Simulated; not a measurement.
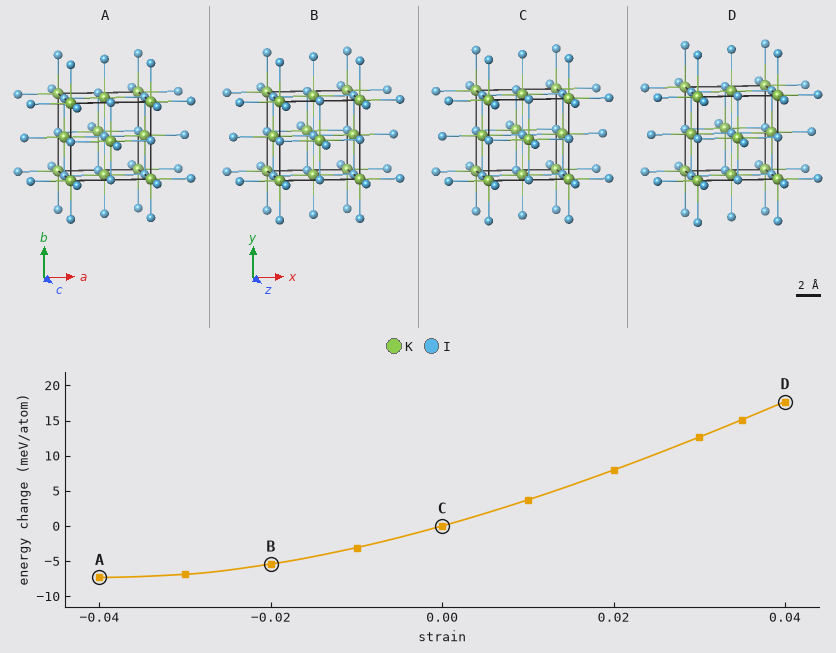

Crystalline KI (Fm-3m): the cell is strained along y alone, with the atoms kept at their fractional coordinates. x, y and z are the Cartesian axes of the input. The lettered frames are marked on the plot. Style: ball-and-stick. Shown: the conventional cell (4 times the calculation's cell), along the c axis, with a slight tilt. Lengths and directions refer to the drawn axes.

Theory: DFT LDA, scalar-relativistic, plane waves, PAW. (plane-wave cutoff 420 eV; k-point mesh 6 × 6 × 6; occupations gaussian; smearing width 0.05 eV; no spin polarisation). Energies (free energies at the smearing named) are counted from the cell as listed in its source, which wasn't relaxed.

Question: Read off the main features of the energy profile.

Answer: Of the computed points the lowest is at the strain −0.04, −7.3 meV/atom. At the ends of the scan the energy is −7.3 meV/atom (−0.04) and 17.7 meV/atom (0.04). The unrelaxed reference is under a pressure of −1.2 GPa, which tilts the curve. The distortion takes the space group from Fm-3m to I4/mmm. At the strain −0.04 the cell of the drawing goes b 7.049 → 6.767 Å.

The computed points:

```csv
strain,energy change (meV/atom)
−0.040,−7.3
−0.030,−6.9
−0.020,−5.4
−0.010,−3.1
0.000,0.0
0.010,3.7
0.020,8.0
0.030,12.6
0.035,15.1
0.040,17.7
```

Run times: 10 of the runs behind this (LDA single point; inputs of 2 atoms) took 3 to 5.1 s of wall time each (median 4.9 s), on one thread (processor not recorded). Launch command: `dft run input.yaml --threads 1 --pin off --max-ram 1228MiB --backend cpu --events-out ev --progress --plain --runs-dir out`. The program was a development build.
